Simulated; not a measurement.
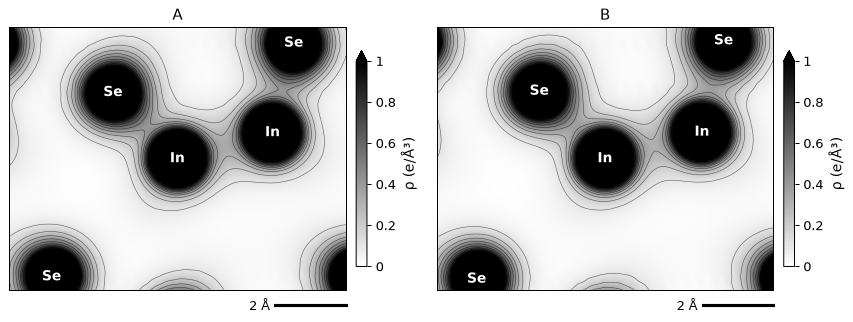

InSe. The valence electron density of two cells that differ in size, on the (101̄) plane of each (indices in the axes of the calculation cell), at one length scale and on one colour scale: B has 30.4 Å³ an atom and A 28.7.

Level of theory: Kohn-Sham DFT of a periodic cell, PBE, built-in PAW small core.

Core electrons are frozen (PAW), and the valence fields are smoothed inside the atomic spheres.

**What changes from the larger cell to the smaller?**

From the larger cell to the smaller, the shortest In–In contact goes from 2.86 to 2.80 Å, and the density at its midpoint from 0.31 to 0.33 e/Å³; In–Se goes from 2.67 to 2.62 Å, and the density at its midpoint from 0.39 to 0.42 e/Å³; the pressure goes from 0.7 to 3.9 GPa; the Kohn–Sham gap goes from 0.34 eV to 0.50 eV.

Timing: of two timed runs behind this (PBE single point; inputs of 4 atoms), the shorter needed 7.4 s of wall time and the longer 8.4 s, on 2 threads of Intel Xeon Platinum 8581C (Emerald Rapids). The hosts were shared, so the times are rough. The program was a development build.
